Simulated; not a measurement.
Phonon calculation of TiZn$_{3}$

The run: phonon calculation of TiZn$_{3}$ (Pm-3m, 4 atoms in the cell). Method and program: DFT LDA, scalar-relativistic, plane waves, PAW, no spin polarisation.

The structure derives from an entry of the Crystallography Open Database. It belongs to a series of runs on one base structure; here: phonons at volume × 0.98. Figures and captions count atoms from 1; the log counts them from 0 in places.

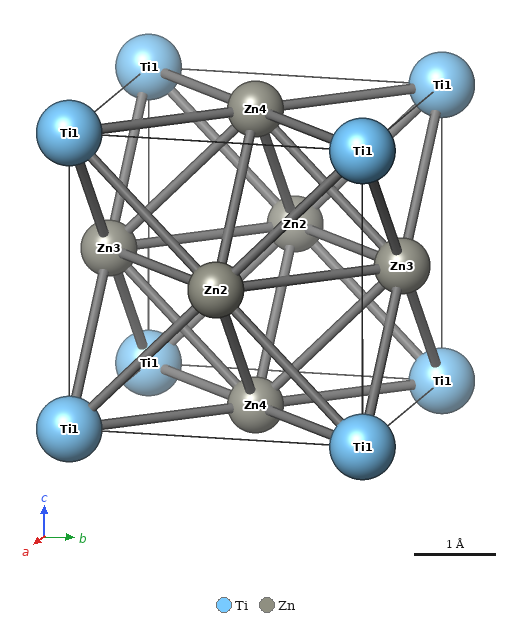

Figure 1. The structure as given in the input (ball-and-stick view of the cell of the calculation, seen slightly off an axis; atoms are numbered from 1 in the order of the input). An atom can appear more than once, as a periodic image.

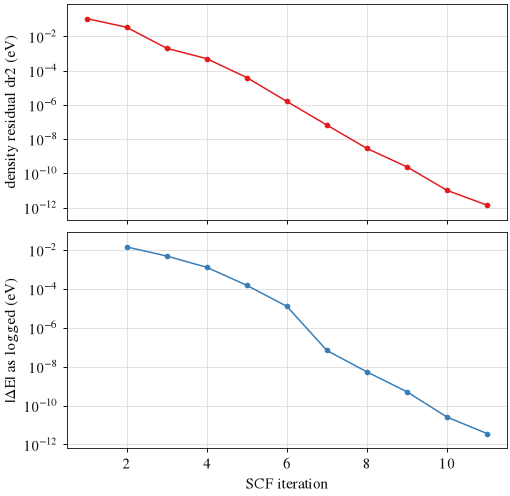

Figure 2. Convergence of the self-consistent field: density residual dr2 and size of the energy change against the SCF iteration. The residual falls at every step.

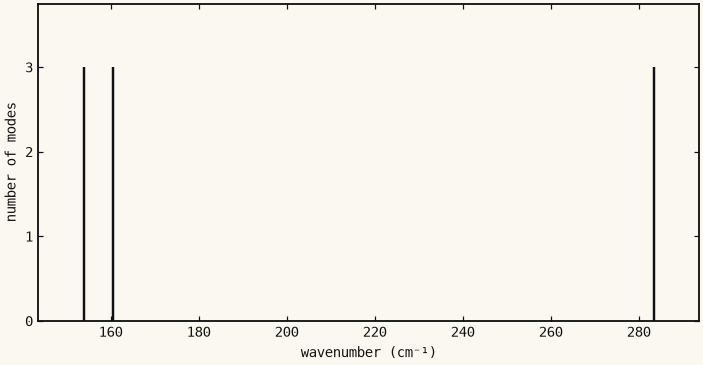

Figure 3. Optical phonons at the zone centre (no LO–TO term); neighbouring modes closer than 3 cm⁻¹ are counted in one stick. 9 modes from 154 to 283 cm⁻¹, none imaginary.

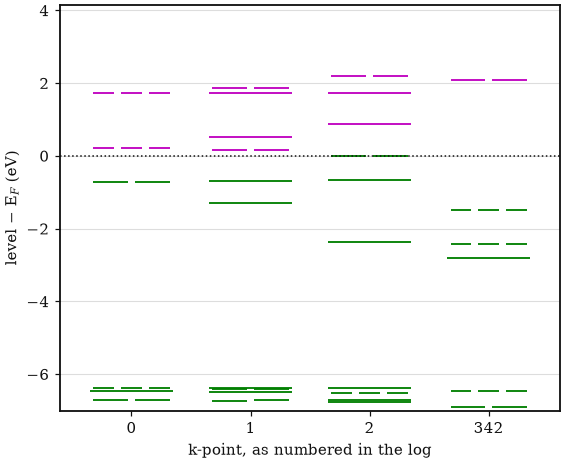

Figure 4. Kohn–Sham levels near the Fermi level (dotted) at the few k-points that the log prints; levels within 0.02 eV of each other stand side by side. The system is metallic on the full mesh.

The input and output of the run follow.

### Input
```yaml
crystal:
  lattice:
    - [3.7824888861, 0.0, 0.0]
    - [0.0, 3.7824888861, 0.0]
    - [0.0, 0.0, 3.7824888861]
  atoms:
    - { symbol: Ti, position: [0.0, 0.0, 0.0] }
    - { symbol: Zn, position: [0.0, 0.5, 0.5] }
    - { symbol: Zn, position: [0.5, 0.0, 0.5] }
    - { symbol: Zn, position: [0.5, 0.5, 0.0] }
basis:
  ecutwfc: 420
kpoints:
  mp_grid: { grid: [12, 12, 12] }
hamiltonian:
  xc: lda
scf:
  occupations: { method: fermi_dirac, width: 0.15 }
output:
  eigenvalues: true
phonons:
  method: dfpt
  eigenvectors: true
```

Run as:
```bash
dft run input.yaml --threads 1 --pin off --max-ram 3072MiB --backend cpu --events-out ev --progress --plain --runs-dir out
```

### Log
```
zone centre: on kpoints.mp_grid the ground state, and the responses unless they are solved on pairs of k-points, stand on 343 of the mesh's 1728 k-points, reduced under 8 symmetry operations, with k and −k counted as one. Each operation leaves every solved displacement unchanged or reverses it
Engine: dft, aarch64-unknown-linux-gnu
Pseudopotentials: kind: paw
Pseudopotential: Ti, paw, valence charge 12, recommended cutoff 420 eV (normal), Ti.paw
Pseudopotential: Zn, paw, valence charge 12, recommended cutoff 420 eV (normal), Zn.paw
Functional definition: SPW92
  exchange = slater_x
  correlation = pw_c
Crystal: 4 atoms, lattice volume = 54.117 Å³
Basis set: ecut = 420 eV, 1021 PW (Γ), exchange–correlation on 54×54×54 points (8 copies of the dense FFT grid, shifted against one another)
Bands: 29, of which v1, the nominal top of the filled ones, is band 24 counted from 1 (23 counted from 0)
Symmetry: 48 space group operations
k-points: 343 of 1728 (irreducible under 8 space group operations)
Non-local potential: Ti, projectors of the file, l = 0: 3, l = 1: 2, l = 2: 3, l = 3: 1
Non-local potential: Zn, projectors of the file, l = 0: 2, l = 1: 2, l = 2: 3, l = 3: 1
PAW form: soft (Blöchl's): semilocal exchange-correlation on the pseudo side does not see the compensation charge
PAW frozen core: Ti, regenerated for the run's functional, and the local potential with it (the file was generated under x = pbe(κ = 0.804, μ = 0.2195149727645171), c = pbe(β = 0.06672455060314922))
PAW frozen core: Zn, regenerated for the run's functional, and the local potential with it (the file was generated under x = pbe(κ = 0.804, μ = 0.2195149727645171), c = pbe(β = 0.06672455060314922))
PAW one-centre angular grid: Ti, 590 points (default); XC on 64 Gauss nodes
PAW one-centre angular grid: Zn, 590 points (default); XC on 64 Gauss nodes
Initial density: superposition of atomic densities (neutral atoms: chi_scale 0, normalization atom), corrected by the library's trained network
Initial wavefunctions: pseudopotential atomic-orbital guess
Functional: x = slater, c = lda
SCF iter   1: F=—  HF=-12190.112282 eV  |F-HF|=—  |Δ(HF+E_count)|=         —  Δρ=1.17e-2  dr2=1.10e-1  ethr=1.77e-3  ⟨swp⟩=5.1  Hψ=43593  notcnv=0
preconditioner: auto → Kerker (q_TF=auto, 2.674 Å⁻¹)  [metal: Δε(μ)=0.022 eV  Ē_g=12.177 eV  σ=0.150 eV  W_gap=0.04  n_scr=18 (ndim 8)  ℏωp=34.2 eV  f_vac=0.000  D(μ)=2.65/eV (n_scr^D=26)]
SCF iter   2: F=—  HF=-12190.097890 eV  |F-HF|=—  |Δ(HF+E_count)|=   1.44e-2  Δρ=5.70e-3  dr2=3.41e-2  ethr=2.29e-4  ⟨swp⟩=2.0  Hψ=13468  notcnv=0
SCF iter   3: F=—  HF=-12190.092987 eV  |F-HF|=—  |Δ(HF+E_count)|=   4.90e-3  Δρ=2.53e-3  dr2=2.02e-3  ethr=7.11e-5  ⟨swp⟩=2.8  Hψ=17042  notcnv=0
SCF iter   4: F=—  HF=-12190.091693 eV  |F-HF|=—  |Δ(HF+E_count)|=   1.29e-3  Δρ=7.99e-4  dr2=4.98e-4  ethr=4.20e-6  ⟨swp⟩=2.0  Hψ=16053  notcnv=0
SCF iter   5: F=—  HF=-12190.091542 eV  |F-HF|=—  |Δ(HF+E_count)|=   1.52e-4  Δρ=2.13e-4  dr2=3.94e-5  ethr=1.04e-6  ⟨swp⟩=2.3  Hψ=17020  notcnv=0
SCF iter   6: F=—  HF=-12190.091529 eV  |F-HF|=—  |Δ(HF+E_count)|=   1.27e-5  Δρ=5.19e-5  dr2=1.58e-6  ethr=8.20e-8  ⟨swp⟩=2.2  Hψ=16925  notcnv=0
SCF iter   7: F=—  HF=-12190.091529 eV  |F-HF|=—  |Δ(HF+E_count)|=   6.80e-8  Δρ=1.27e-5  dr2=6.60e-8  ethr=3.29e-9  ⟨swp⟩=2.0  Hψ=16545  notcnv=0
SCF iter   8: F=—  HF=-12190.091529 eV  |F-HF|=—  |Δ(HF+E_count)|=   5.40e-9  Δρ=2.19e-6  dr2=2.83e-9  ethr=1.37e-10  ⟨swp⟩=2.1  Hψ=16321  notcnv=0
SCF iter   9: F=—  HF=-12190.091529 eV  |F-HF|=—  |Δ(HF+E_count)|=  5.09e-10  Δρ=7.37e-7  dr2=2.37e-10  ethr=5.90e-12  ⟨swp⟩=2.0  Hψ=16739  notcnv=0
SCF iter  10: F=—  HF=-12190.091529 eV  |F-HF|=—  |Δ(HF+E_count)|=  2.55e-11  Δρ=1.62e-7  dr2=1.01e-11  ethr=1.00e-12  ⟨swp⟩=1.1  Hψ=9966  notcnv=0
SCF iter  11: F=-12190.091529 eV  HF=-12190.091529 eV  |F-HF|=3.64e-12  |Δ(HF+E_count)|=  3.64e-12  Δρ=4.25e-8  dr2=1.38e-12  ethr=1.00e-12  ⟨swp⟩=5.8  Hψ=46189  notcnv=0
the search or the solves at the SCF's close seem to have found levels that the self-consistency loop had missed (the run counts 2). By its estimate they hold under 1e-12 electrons; where the run keeps them, the occupations were computed again with them
SCF 1 converged in 11 iterations: F = -12190.091529 eV  dr2 = 1.38e-12
  greatest PAW one-centre occupation: 0.999 electrons in one spin orbital (limit 2), on the Ti atom at site 0 (counted from 0), in its partial waves of l = 0
DFPT response loops at Γ: preconditioner auto → Kerker (q_TF=auto, 2.674 Å⁻¹) (partly filled bands, converged f_vac=0.000); β = 1.00, the filter's whole step (`scf.mixing.beta` (0.50) is not read by the response loops under this deck's `scf.mixing.preconditioner`; to damp them name `kerker` or `kerker_dos`, under which they read `scf.mixing.beta`, and type it under 1.00, their step now; both keys bind the ground state too); Broyden in place of MSR1
SCF converged after 11 iterations
Free energy (F): -12190.091529 eV
Harris-Foulkes:  -12190.091529 eV  (|F-HF|=3.64e-12)
Internal energy: -12189.894314 eV  (E = F + TS)
E sigma→0 (E₀):  -12189.992921 eV
Entropy (-TS):   -0.197215 eV (-49.304 meV/atom)
Fermi energy:    13.156859 eV
--- Per-component energies (eV) ---
  E_band       = 78.833843
  E_kinetic    = 674.075625
  E_local      = -5040.600412  (includes V_loc(G=0)·N_el)
  E_nonlocal   = 1846.285074
  E_hartree    = 2114.405152
  E_xc         = -510.496208
  E_vxc        = -291.151977  (∫ρ·V_xc dr)
  E_paw        = -6251.744906  (= ΣΔE_a)
  E_vpaw       = -1338.583777  (= ΣTr[D̂ρ^β])
  E_aug_tail   = -0.001015  (compensation charges beyond the density's cutoff)
  E_ewald      = -5026.815000
  E_core_change = 4.997374  (= ΣΔE_core)
  E_smearing   = -0.197215  (= −TS)
  E_closure    = -0.000000  (closes the sum)
  Σ components = -12190.091529   (vs F -12190.091529, Δ=0.00e0)
--- Band table (eV; the first three rows and the last of 343) ---
  k-point 0: bands = ["-42.7731", "-19.3708", "-19.3708", "-19.3708", "3.2228", "5.0967", "5.2721", "5.2721", "5.2721", "5.3059", "5.3059", "6.1041", "6.1041", "6.1041", "6.4419", "6.4419", "6.6822", "6.7705", "6.7705", "6.7705", "12.4423", "12.4423", "13.3689", "13.3689", "13.3689", "14.8822", "14.8822", "14.8822", "19.3615"]
  k-point 1: bands = ["-42.7730", "-19.3732", "-19.3707", "-19.3707", "3.3003", "5.1169", "5.2819", "5.2893", "5.2893", "5.3187", "5.3316", "6.0950", "6.1077", "6.1077", "6.4284", "6.4428", "6.6696", "6.7358", "6.7358", "6.7705", "11.8552", "12.4564", "13.3052", "13.3052", "13.6644", "14.8805", "15.0081", "15.0081", "19.1984"]
  k-point 2: bands = ["-42.7727", "-19.3797", "-19.3705", "-19.3705", "3.5293", "5.1750", "5.3098", "5.3403", "5.3403", "5.3549", "5.4052", "6.0691", "6.1167", "6.1167", "6.3899", "6.4445", "6.6326", "6.6390", "6.6390", "6.7706", "10.7890", "12.4971", "13.1509", "13.1509", "14.0254", "14.8758", "15.3545", "15.3545", "18.7698"]
  k-point 342: bands = ["-42.7684", "-19.3956", "-19.3956", "-19.3956", "5.1387", "5.1387", "5.1387", "5.2706", "5.8462", "5.8462", "5.8462", "6.1302", "6.1302", "6.1302", "6.2453", "6.2453", "6.6884", "6.6884", "6.6884", "10.3428", "10.7310", "10.7310", "10.7310", "11.6575", "11.6575", "11.6575", "15.2474", "15.2474", "17.6264"]
--- Phonons (Γ-DFPT): 3 representative perturbations + reference, on 343 of 1728 k-points (Σ response iterations 10) ---
  k mesh reduced under 8 symmetry operations, with k and −k counted as one. Each operation leaves every solved displacement unchanged or reverses it
  ASR residual: 3.002e-3 → 0.000e0 eV/Å²; symmetrization residual: 1.284e-5 eV/Å²
  ASR residual per site (eV/Å²): 3.00e-3 2.86e-5 2.86e-5 2.86e-5
  Γ frequencies (cm⁻¹): 0.00 0.00 0.00 153.93 153.93 153.93 160.65 160.65 160.65 283.37 283.37 283.37
  non-analytic LO–TO correction: not included (Born effective charges unavailable; polar crystals: no LO–TO splitting at Γ)
```

### Key numbers

- outcome: converged
- space group (tolerance 0.01 Å): Pm-3m (221)
- electrons treated: 48
- free energy: −12190.0915 eV
- Fermi energy: 13.157 eV
- gap on the k-point mesh: none (metallic)
- hardware: 1 thread of Arm Neoverse V2, 24 GiB of memory available, shared host
- wall time: 3.8 min
- peak memory: 2 GiB

### Notes

Results are sensitive to the k-point mesh.
